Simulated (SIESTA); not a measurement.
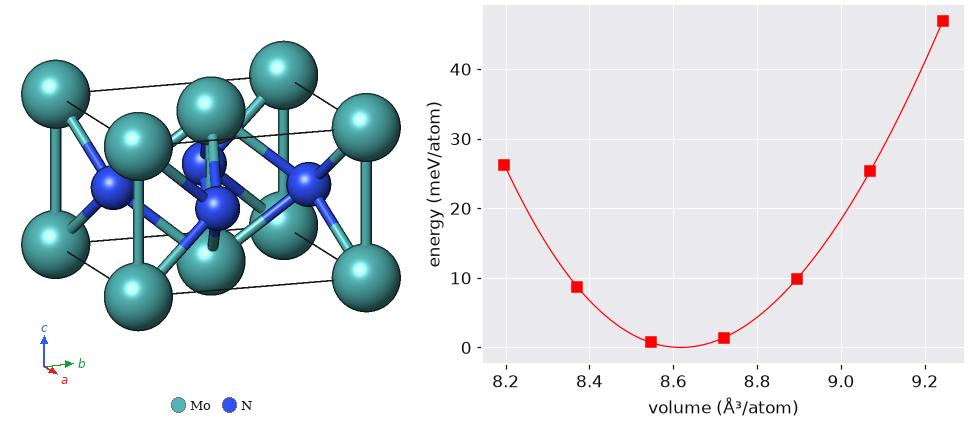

Plotted: energy against volume for MoN₂, space group P4/mbm (No. 127). The conventional cell is drawn beside the plot.

Starting cell:
```yaml
crystal:
  lattice:
    - [4.34805, 0.00000, 0.00000]
    - [0.00000, 4.34805, 0.00000]
    - [0.00000, 0.00000, 2.76746]
  atoms:
    - { symbol: Mo, position: [0.00000, 0.00000, 0.00000] }
    - { symbol: Mo, position: [0.50000, 0.50000, 0.00000] }
    - { symbol: N, position: [0.61165, 0.88835, 0.50000] }
    - { symbol: N, position: [0.38835, 0.11165, 0.50000] }
    - { symbol: N, position: [0.11165, 0.61165, 0.50000] }
    - { symbol: N, position: [0.88835, 0.38835, 0.50000] }
```

How it was computed, with SIESTA 5.4.2: DFT in numerical atomic orbitals with pseudopotentials, no spin polarisation; energies at scaled volumes of the given cell, shape and fractions fixed, counted from the fit's minimum, third-order Birch-Murnaghan fit. Level: PBEsol.

| setting | value |
| --- | --- |
| k mesh | 6×6×10 |
| occupations | Fermi–Dirac |
| smearing width | 0.05 eV |
| potentials | PseudoDojo 0.4 standard, converted to PSML, two zetas on semicore shells |
| program settings | basis DZP, mesh cutoff 800 Ry |

From this curve and the settings, what does the calculation give for the pressure at the same points?

The pressure falls from 20.89 GPa at volume 8.1969 Å³/atom to −22.52 GPa at 9.2433 Å³/atom, and changes sign near 8.62 Å³/atom.

| volume (Å³/atom) | pressure (GPa) |
| --- | --- |
| 8.1969 | 20.89 |
| 8.3713 | 11.57 |
| 8.5457 | 3.23 |
| 8.7201 | −4.28 |
| 8.8945 | −11.13 |
| 9.0689 | −17.16 |
| 9.2433 | −22.52 |

Limits of the calculation: mulliken charges of long orbitals; the atomic fractions, and in a volume scan the shape, are frozen while scaling, which makes layered, chain and framework solids too stiff.

Timing: the PBEsol equation of state behind this (6 atoms in its input) needed 20 min of wall time on one thread of Arm Neoverse V2. The host was shared with other jobs.
